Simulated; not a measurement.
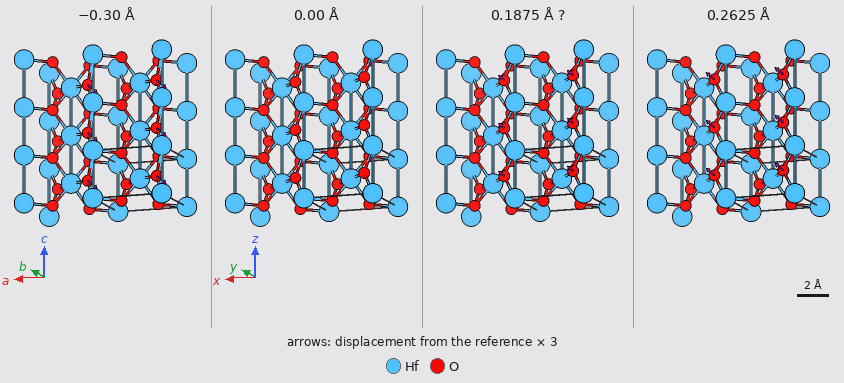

Solid HfO₂ (P4_2/mnm): an O atom (one in each cell of 6 atoms) is moved along Cartesian [1 1 1], all else fixed. The picture is a ball-and-stick view of the cell of the calculation, repeated 2 × 1 × 3 with one cell outlined, seen from a free direction. Purple arrows: displacements from the reference.

Method: DFT r2SCAN, scalar-relativistic, plane waves, PAW. Settings: plane-wave cutoff 500 eV; k-point mesh 6 × 6 × 8; occupations gaussian; smearing width 0.05 eV; no spin polarisation. Energies (free energies at the smearing named) are counted from the cell as listed in its source, which wasn't relaxed.

```json
{"displacement (Å)": "−0.3000", "energy change (meV/cell)": "297.9"}
{"displacement (Å)": "−0.1500", "energy change (meV/cell)": "75.2"}
{"displacement (Å)": "0.0000", "energy change (meV/cell)": "0.0"}
{"displacement (Å)": "0.0375", "energy change (meV/cell)": "4.7"}
{"displacement (Å)": "0.0750", "energy change (meV/cell)": "18.8"}
{"displacement (Å)": "0.1125", "energy change (meV/cell)": "42.4"}
{"displacement (Å)": "0.1875", "energy change (meV/cell)": "?"}
{"displacement (Å)": "0.2250", "energy change (meV/cell)": "168.5"}
{"displacement (Å)": "0.2625", "energy change (meV/cell)": "228.8"}
```

Estimate the missing energy from the other rows, and compare with the calculation.

Answer. A straight line between the two neighbours gives 126.5 meV/cell. A cubic through the four nearest rows (0.0750, 0.1125, 0.2250, 0.2625) gives, with Lagrange weights, (−0.2000)(18.8) + (0.5000)(42.4) + (1.0000)(168.5) + (−0.3000)(228.8) = 117.3 meV/cell. The calculation gives 117.3 meV/cell, so the cubic is right to the digits shown and the straight line 9.2 meV/cell too high, as the curve bends upwards here.

The whole profile:

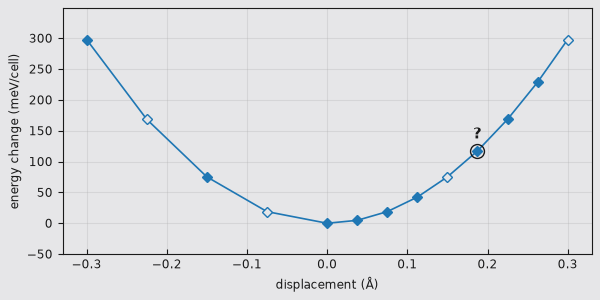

Cost: 9 of the runs behind this (r2SCAN single point; inputs of 6 atoms) took 3.6 to 19 s of wall time each (median 17 s), on 2 threads of AMD EPYC 9R45 (Zen 5). Launch command: `dft run input.yaml --threads 2 --pin off --max-ram 5120MiB --backend cpu --events-out ev --progress --plain --runs-dir out`. The hosts were shared, so the times are rough. The program was a development build.
